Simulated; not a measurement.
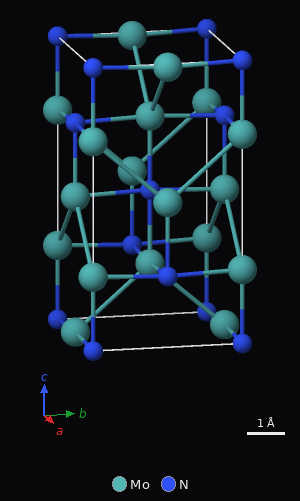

Lattice vibrations of solid Mo₂N, space group I4₁/amd (No. 141), at the zone centre. Style: ball-and-stick. Shown: the conventional cell (2 times the calculation's cell), slightly off an axis. Lengths and directions refer to the drawn axes.

These are results of DFT PBE, scalar-relativistic, plane waves, PAW, not measurements. Set-up: plane-wave cutoff 420 eV; k-point mesh 12 × 12 × 12; occupations fermi dirac; smearing width 0.15 eV; no spin polarisation.

The frequencies depend somewhat on the k-mesh and the smearing.

> Which optical modes does it have, at what frequencies, and is it stable there?

The calculation's cell holds 6 atoms, so there are 15 optical modes, in 10 levels. The optical modes span 2B₁g + 3E_g + 2E_u + A₁g + B₂u + A₂u. One level is unstable (imaginary frequency).

| level | symmetry | frequency (cm⁻¹) | activity |
| --- | --- | --- | --- |
| 1 | B₁g | 43i | Raman-active |
| 2 | E_g | 110 | Raman-active |
| 3 | E_u | 164 | infrared-active |
| 4 | E_g | 172 | Raman-active |
| 5 | A₁g | 205 | Raman-active |
| 6 | B₂u | 213 | silent |
| 7 | E_u | 374 | infrared-active |
| 8 | E_g | 396 | Raman-active |
| 9 | B₁g | 570 | Raman-active |
| 10 | A₂u | 606 | infrared-active |

The crystal is a metal, so free carriers screen the infrared response.

The modes drawn as arrows (one member of each degenerate set), 6 of the levels:

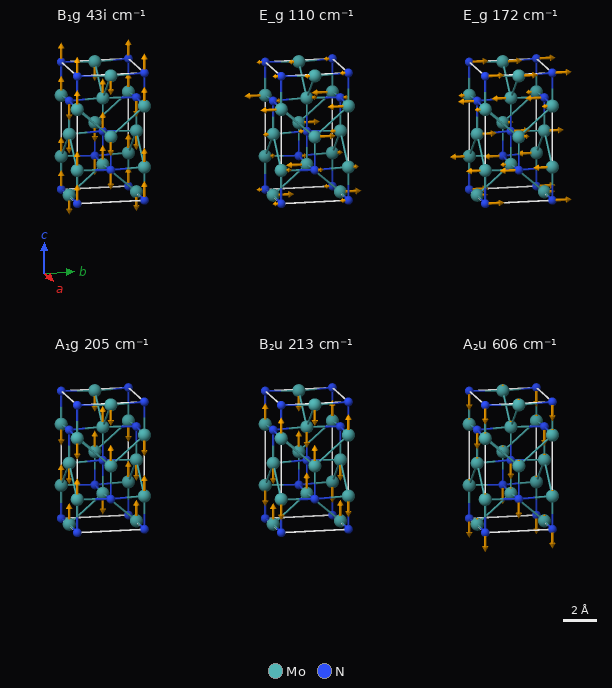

Timing: the PBE phonon run behind this took 17 min (wall time) on one thread of Intel Xeon Platinum 8488C (Sapphire Rapids), with a peak memory of 2.1 GiB. Launch command: `dft run input.yaml --threads 1 --pin off --max-ram 2560MiB --backend cpu --events-out ev --progress --plain --runs-dir out`. The host was shared with other jobs. The program was a development build.
